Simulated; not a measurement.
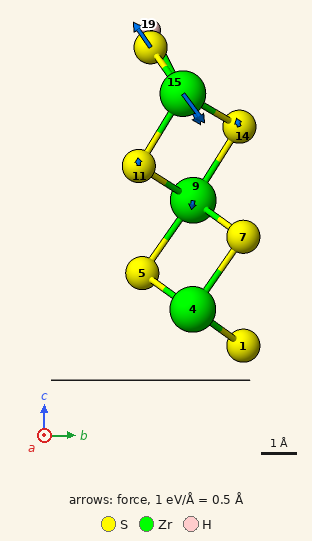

Starting geometry of a slab of composition Zr$_{6}$HS$_{12}$ (cut from the P-3m1 phase) with the computed forces as blue arrows. Style: ball-and-stick. Shown: the cell of the calculation, outlined in the plane, without the vacuum (origin shifted), along the a axis.

Case: H put at a bridge S-S site. The slab is the (1 0 0) face of ZrS2 with H on it. 8 atoms are held fixed.

Computed with an electronic-structure code, DFT PBE+D3(BJ), scalar-relativistic, plane waves, PAW. Settings: plane-wave cutoff 420 eV; k-point mesh 4 × 5 × 1; occupations gaussian; smearing width 0.05 eV; collinear spin; dipole correction; atoms relaxed in a fixed cell; force threshold 0.03 eV/Å; at most 70 steps.

### Is this structure relaxed? If not, where do the atoms go?

It isn't relaxed: the largest force vector, on a Zr atom, is 2.16 eV/Å. The final displacements follow the starting forces only in part (cosine between the two patterns 0.58). The largest move is that of the H atom, 0.28 Å at 20° to the normal (−c side). Largest moves by element: H 0.28 Å, Zr 0.25 Å, S 0.13 Å. The lattice vectors keep their values. Some distances before and after: H–S 1.885 → 1.707 Å, S–Zr 2.443 → 2.593 Å, S–Zr 2.443 → 2.564 Å, Zr–Zr 3.591 → 3.483 Å. Among the angles between lasting bonds that change: S–Zr–H 121.7° → 107.7°, S–Zr–S 96.1° → 82.8°, S–Zr–S 87.7° → 97.0°. After 6 geometry steps the energy has fallen by 0.607 eV per cell of the calculation. Largest force component left free by the constraints: 1.8 eV/Å at the start, 0.0079 eV/Å at the end. The program noted that the starting moments weren't kept.

Limits of the set-up: the periodic images lie only 5.7 Å apart, so the values are limited by the cell's size.

Cost: a run of the PBE+D3(BJ) relaxation behind this (19 atoms in its input) took 11 min of wall time on 4 threads of Arm Neoverse V2, with a peak memory of 3.2 GiB. Launch command: `dft run input.yaml --threads 4 --pin off --max-ram 10240MiB --backend cpu --events-out ev --progress --plain --runs-dir out`. The host was shared, and the program was a development build.
